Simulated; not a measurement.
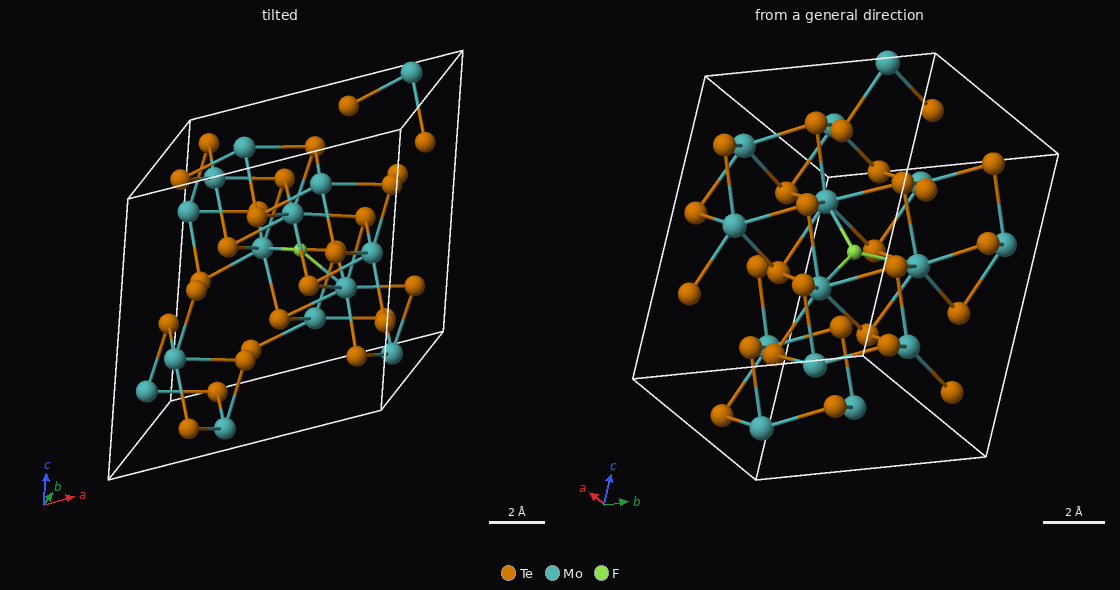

Structure drawing (ball-and-stick), viewed slightly off an axis and from a general direction. The parallelepiped is the supercell. The host is Te2Mo, in a cell of 36 sites, and the cell is neutral.

What defect is present?

An interstitial fluorine atom. It is bonded to three Mo in a trigonal planar arrangement at about 2.2 Å. Not all metal-metal contacts are counted.

Level of theory and settings: DFT PBE+D3(BJ), scalar-relativistic, plane waves, PAW, an energy cutoff of 420 eV, k-point mesh 2×2×2, Gaussian smearing of 0.01 eV, collinear spins.

Is there a net spin in the supercell?

Yes, 1.0 μB in the cell.

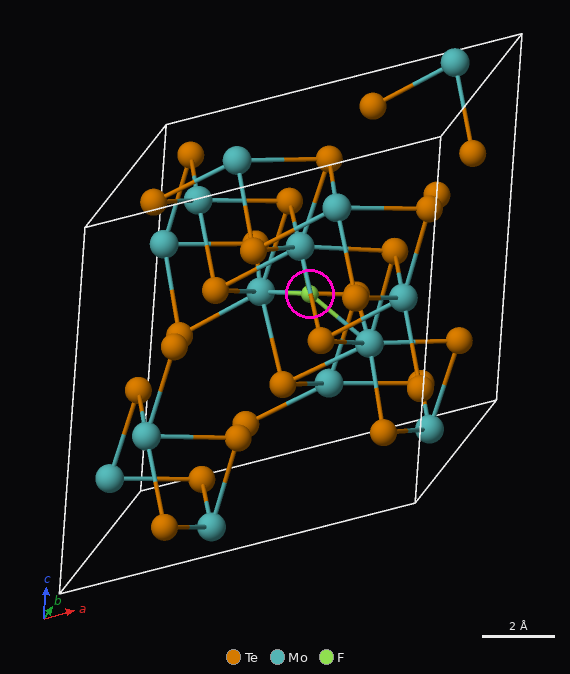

The same cell with a ring at the defect's site.

The atoms were relaxed in the host's cell with DFT PBE+D3(BJ), scalar-relativistic, plane waves, PAW.

Run time: the PBE+D3(BJ) relaxation behind this (37 atoms in its input) needed 26 min of wall time on 4 threads of Arm Neoverse V2, with a peak memory of 6.2 GiB. The machine was shared, and the program was a development build.
